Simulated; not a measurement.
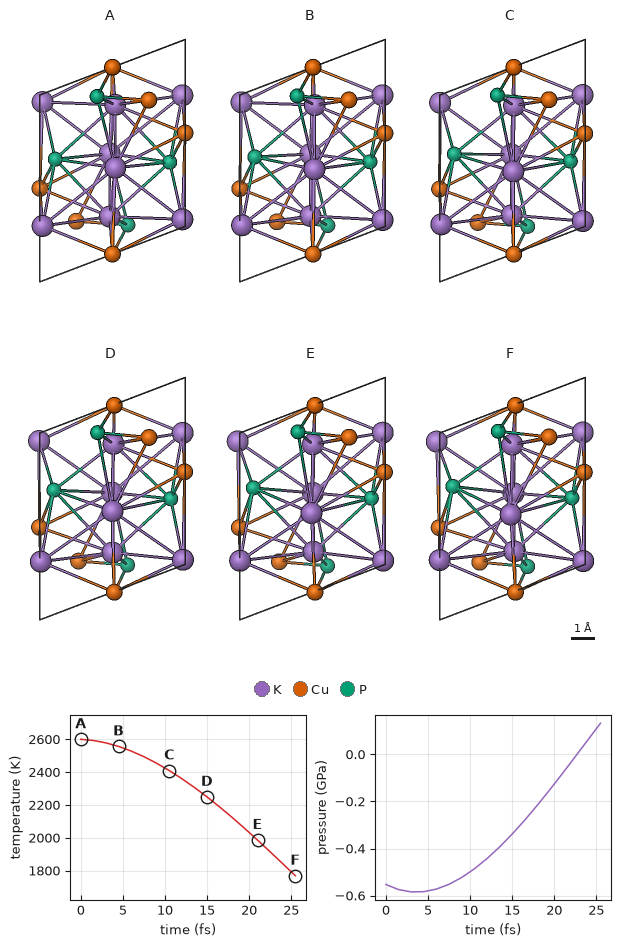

A Born-Oppenheimer molecular dynamics run of a 16-atom cell of K2CuP (set up in Cmcm), 26 fs long. Frames (A at 0 fs, B at 4.5 fs, C at 10.5 fs, D at 15 fs, E at 21 fs, F at 26 fs) and the history of the run. The picture is a ball-and-stick view of the reduced simulation cell, seen along the c axis. Bonds to atoms that aren't drawn are left out. Lengths and directions refer to the drawn axes.

All numbers below come from DFT PBE, scalar-relativistic, plane waves, PAW. Set-up: plane-wave cutoff 420 eV; k-point mesh 2 × 2 × 2; Fermi-Dirac smearing 0.224 eV; volume 1.1 times that of the reference cell; Nosé-Hoover thermostat (NVT); set temperature 2600 K; time step 1.5 fs.

What happens in this trajectory?

Root-mean-square distances from the starting positions over the second half, with the common drift of all atoms taken out: P 0.28 Å, K 0.22 Å, Cu 0.20 Å. The run lasts only 26 fs, too short to tell vibration from diffusion. Over the second half the temperature averages 2049 K (spread ±175 K). The potential energy still changes at the end, so equilibrium isn't shown. The potential energy in the second half lies on average 67.4 meV per atom above the first frame. The mean pressure there is −0.1 GPa.

Timing: the PBE dynamics run behind this (16 atoms in its input) took 2.2 min of wall time on 4 threads of Arm Neoverse V1. The command was `dft run input.yaml --threads 4 --pin off --max-ram 5120MiB --backend cpu --events-out ev --progress --plain --runs-dir out`. The host was shared with other jobs. The program was a development build.
